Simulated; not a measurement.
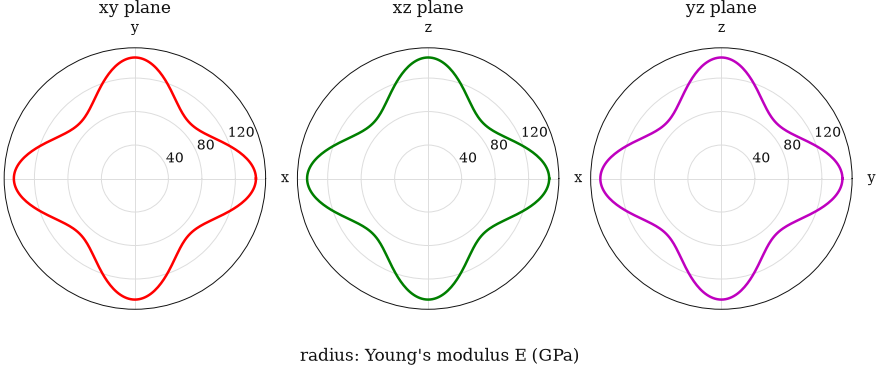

The figure shows the Young's modulus as a function of direction in the xy, xz and yz planes.

How it was computed, with an electronic-structure code: plane-wave DFT, no spin polarisation; elastic constants in Voigt order on the axes of the given cell. Level: PBE.

**For which of these solids was it computed?**
A. BaF₂, Fm-3m (No. 225), 19.9 Å³/atom
B. CaF₂, Fm-3m (No. 225), 13.6 Å³/atom
C. SnS₂, P-3m1 (No. 164), 22.4 Å³/atom

B, CaF₂: E along x, y, z: 145, 145, 145 GPa. The others give: BaF₂, E along x, y, z: 65.2, 65.2, 65.2 GPa; SnS₂, E along x, y, z: 121, 121, 32.3 GPa.

For SnS₂, limits of the calculation: cell stressed by over 3 GPa.

Cost: 3 timed runs behind this (PBE elastic-constant; inputs of 3 atoms) took 7.8 to 99 s of wall time each, on 2 threads of various Arm Neoverse and Intel Xeon processors. The hosts were shared, and the program was a development build.
